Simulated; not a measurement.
# PbSe (Pm-3m): reference runs

Reference runs on PbSe: the cell as given and a disturbed copy.

Program: an electronic-structure code. These are calculated values, not measurements. Logs are shortened: lines on timing, memory, paths and dates and some standing lists are left out, and cuts for length are marked.

## (1) The crystal as given

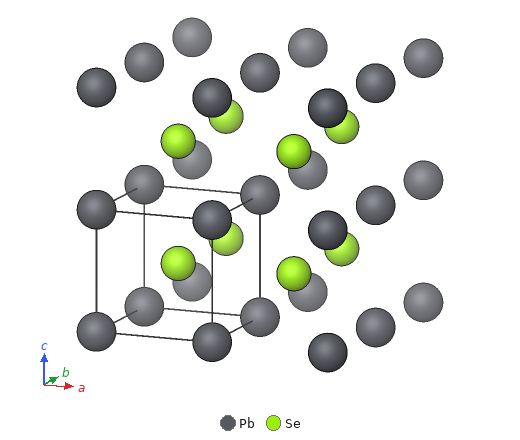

The structure, seen slightly off an axis (lead dark grey, selenium green).

Measurements of this composition are mostly on another form, of space group No. 225.

## (2) Single point, PBE

File input.yaml:

```yaml
crystal:
  lattice:
    - [3.784322, 0.0, 0.0]
    - [0.0, 3.784322, 0.0]
    - [0.0, 0.0, 3.784322]
  atoms:
    - { symbol: Pb, position: [0.0, 0.0, 0.0] }
    - { symbol: Se, position: [0.5, 0.5, 0.5] }
hamiltonian:
  xc: pbe
  pseudopotentials: { kind: paw }
kpoints:
  mp_grid: { grid: [7, 7, 7] }
scf:
  occupations: { method: fermi_dirac, width: 0.05 }
output:
  forces: true
  stress: true
  eigenvalues: true
```

Potentials or basis: built-in PAW.

Run with:

```sh
$ dft run input.yaml --threads 2 --pin off --max-ram 5120MiB --backend cpu --events-out ev --progress --plain --runs-dir out
```

The program printed:

```text
Warning: RAYON_NUM_THREADS=2 ignored (pool sized by the plan → 2); use --threads N
Engine: dft, x86_64-unknown-linux-gnu
Pseudopotentials: kind: paw
Pseudopotential: Pb, paw, valence charge 14, recommended cutoff 420 eV (normal), Pb.paw
Pseudopotential: Se, paw, valence charge 16, recommended cutoff 420 eV (normal), Se.paw
Functional definition: PBE
  parameter kappa = 0.804
  parameter beta = 0.06672455060314922
  exchange = pbe_x(kappa = kappa, mu = beta*pi^2/3)
  correlation = pbe_c(beta = beta)
Crystal: 2 atoms, lattice volume = 54.196 Å³
Basis set: ecut = 420 eV, 1021 PW (Γ), exchange–correlation on 54×54×54 points (8 copies of the dense FFT grid, shifted against one another)
Bands: 19, of which v1, the nominal top of the filled ones, is band 15 counted from 1 (14 counted from 0)
Symmetry: 48 space group operations
Space group: Pm-3m (ITA 221), of the structure as read, at distance tolerance 3.8e-5 Å
k-points: 20 of 343
Non-local potential: Pb, projectors of the file, l = 0: 2, l = 1: 2, l = 2: 2, l = 3: 2
Non-local potential: Se, projectors of the file, l = 0: 2, l = 1: 2, l = 2: 3, l = 3: 1
PAW form: soft (Blöchl's): semilocal exchange-correlation on the pseudo side does not see the compensation charge
PAW one-centre angular grid: Pb, 590 points (default); XC on 64 Gauss nodes
PAW one-centre angular grid: Se, 590 points (default); XC on 64 Gauss nodes
Initial density: superposition of atomic densities (neutral atoms: chi_scale 0, normalization atom), corrected by the library's trained network
Initial wavefunctions: pseudopotential atomic-orbital guess
Functional: x = pbe(κ = 0.804, μ = 0.2195149727645171), c = pbe(β = 0.06672455060314922)
SCF iter   1: F=—  HF=-17376.145563 eV  |F-HF|=—  |Δ(HF+E_count)|=         —  Δρ=8.46e-4  dr2=6.92e-4  ethr=1.77e-3  ⟨swp⟩=6.2  Hψ=1796  notcnv=0
preconditioner: auto → Kerker (q_TF=auto, 2.472 Å⁻¹)  [metal: Δε(μ)=0.013 eV  Ē_g=15.354 eV  σ=0.050 eV  W_gap=0.06  n_scr=18 (ndim 8)  ℏωp=22.6 eV  f_vac=0.000  D(μ)=1.28/eV (n_scr^D=6)]
SCF iter   2: F=—  HF=-17376.144816 eV  |F-HF|=—  |Δ(HF+E_count)|=   7.47e-4  Δρ=4.94e-4  dr2=2.44e-4  ethr=2.31e-6  ⟨swp⟩=2.2  Hψ=825  notcnv=0
SCF iter   3: F=—  HF=-17376.144829 eV  |F-HF|=—  |Δ(HF+E_count)|=   1.30e-5  Δρ=2.09e-4  dr2=2.40e-5  ethr=8.12e-7  ⟨swp⟩=2.0  Hψ=677  notcnv=0
SCF iter   4: F=—  HF=-17376.144819 eV  |F-HF|=—  |Δ(HF+E_count)|=   9.11e-6  Δρ=1.12e-4  dr2=7.67e-6  ethr=8.00e-8  ⟨swp⟩=2.0  Hψ=680  notcnv=0
SCF iter   5: F=—  HF=-17376.144818 eV  |F-HF|=—  |Δ(HF+E_count)|=   1.58e-6  Δρ=4.11e-5  dr2=1.17e-6  ethr=2.56e-8  ⟨swp⟩=2.5  Hψ=568  notcnv=0
SCF iter   6: F=-17376.144818 eV  HF=-17376.144818 eV  |F-HF|=2.80e-8  |Δ(HF+E_count)|=   1.16e-7  Δρ=1.41e-5  dr2=5.73e-8  ethr=3.33e-10  ⟨swp⟩=3.7  Hψ=1929  notcnv=0
SCF 1 converged in 6 iterations: F = -17376.144818 eV  dr2 = 5.73e-8
SCF converged after 6 iterations
Free energy (F): -17376.144818 eV
Harris-Foulkes:  -17376.144818 eV  (|F-HF|=2.80e-8)
Internal energy: -17376.134039 eV  (E = F + TS)
E sigma→0 (E₀):  -17376.139428 eV
Entropy (-TS):   -0.010779 eV (-5.390 meV/atom)
Fermi energy:    9.492120 eV
--- Per-component energies (eV) ---
  E_band       = -401.991602
  E_kinetic    = 404.695646
  E_local      = -3325.276840  (includes V_loc(G=0)·N_el)
  E_nonlocal   = -245.847384
  E_hartree    = 1553.641424
  E_xc         = -325.128463
  E_vxc        = -230.639669  (∫ρ·V_xc dr)
  E_paw        = -12314.769451  (= ΣΔE_a)
  E_vpaw       = -112.212812  (= ΣTr[D̂ρ^β])
  E_aug_tail   = -0.000551  (compensation charges beyond the density's cutoff)
  E_ewald      = -3123.448419
  E_smearing   = -0.010779  (= −TS)
  E_closure    = 0.000000  (closes the sum)
  Σ components = -17376.144818   (vs F -17376.144818, Δ=0.00e0)
--- Forces (eV/Å), atoms counted from 1 ---
  atom   1  Pb     0.00000000    -0.00000000     0.00000000
  atom   2  Se     0.00000000    -0.00000000    -0.00000000
  max |Σ_I F_I| component: 1.66e-29 eV/Å
--- Stress (GPa, compression-positive) ---
       -0.159770      -0.000000       0.000000
        0.000000      -0.159770       0.000000
        0.000000       0.000000      -0.159770
  P = ⅓ Tr σ = -0.1598 GPa (-1.598 kbar)
--- Band table (eV; the first three rows and the last of 20) ---
  k-point 0: bands = ["-37.2850", "-37.2850", "-37.2850", "-37.2846", "-37.2846", "-7.4109", "-7.4109", "-7.2621", "-7.2621", "-7.2621", "-3.6798", "2.4724", "8.0349", "8.0349", "8.0349", "14.6606", "14.6606", "15.5896", "15.5896"]
  k-point 1: bands = ["-37.2851", "-37.2851", "-37.2850", "-37.2846", "-37.2845", "-7.4097", "-7.3892", "-7.2701", "-7.2701", "-7.2614", "-3.5325", "2.1754", "7.9482", "8.2077", "8.2077", "13.9324", "14.8183", "15.1112", "15.1112"]
  k-point 2: bands = ["-37.2851", "-37.2851", "-37.2850", "-37.2846", "-37.2842", "-7.4069", "-7.3407", "-7.2880", "-7.2880", "-7.2598", "-3.1384", "1.4251", "8.1001", "8.6673", "8.6673", "11.9742", "14.0260", "14.0260", "15.2749"]
  k-point 19: bands = ["-37.2853", "-37.2853", "-37.2853", "-37.2837", "-37.2837", "-7.3518", "-7.3473", "-7.3473", "-7.2303", "-7.2303", "-1.8106", "2.8995", "6.7550", "7.0348", "7.0348", "9.3812", "9.3812", "10.1999", "21.9335"]
```

Run time: 0.92 s. Hardware: 2 threads of Intel Xeon Platinum 8259CL at 2.50GHz (Skylake/Cascade Lake), shared host; peak memory 0.45 GiB.

Results:

```yaml
Free_energy: -17376.1448 eV
Pressure: -0.2 GPa
Band_gap_on_the_k_mesh: none (metal or under the smearing width)
```

Spin-orbit coupling is left out, which matters for the levels of Pb.

## (3) Single point, PBE (atoms moved at random, drawn with an rms of 0.05 Å)

Edit input.yaml of step 2 so:

```diff
@@ -6,4 +6,4 @@
   atoms:
-    - { symbol: Pb, position: [0.0, 0.0, 0.0] }
-    - { symbol: Se, position: [0.5, 0.5, 0.5] }
+    - { symbol: Pb, position: [0.010126, -0.007953, -0.007364] }
+    - { symbol: Se, position: [0.506355, 0.493823, 0.504588] }
 hamiltonian:
```

Potentials or basis: built-in PAW.

Run with:

```sh
$ dft run input.yaml --threads 2 --pin off --max-ram 5120MiB --backend cpu --events-out ev --progress --plain --runs-dir out
```

Run time: 7.6 s. Hardware: 2 threads of Intel Xeon Platinum 8259CL at 2.50GHz (Skylake/Cascade Lake), shared host; peak memory 0.6 GiB.

Results (log left out):

| Item | Value |
| --- | --- |
| Free energy | -17376.1457 eV |
| Pressure | -0.1 GPa |
| Largest force | 0.038 eV/Å |
| Band gap on the k mesh | none (metal or under the smearing width) |

Forces on the atoms (eV/Å):
```
Pb   0.011 -0.005 -0.036
Se  -0.011  0.005  0.036
```

Levels at points of the mesh, in eV from the Fermi level:
```
           k point  band 13  band 14  band 15  band 16  band 17  band 18
(0.00, 0.00, 0.00)    -1.46    -1.46    -1.45     5.12     5.16     6.10
```

The run has no spin-orbit coupling, so splittings on Pb are missing.
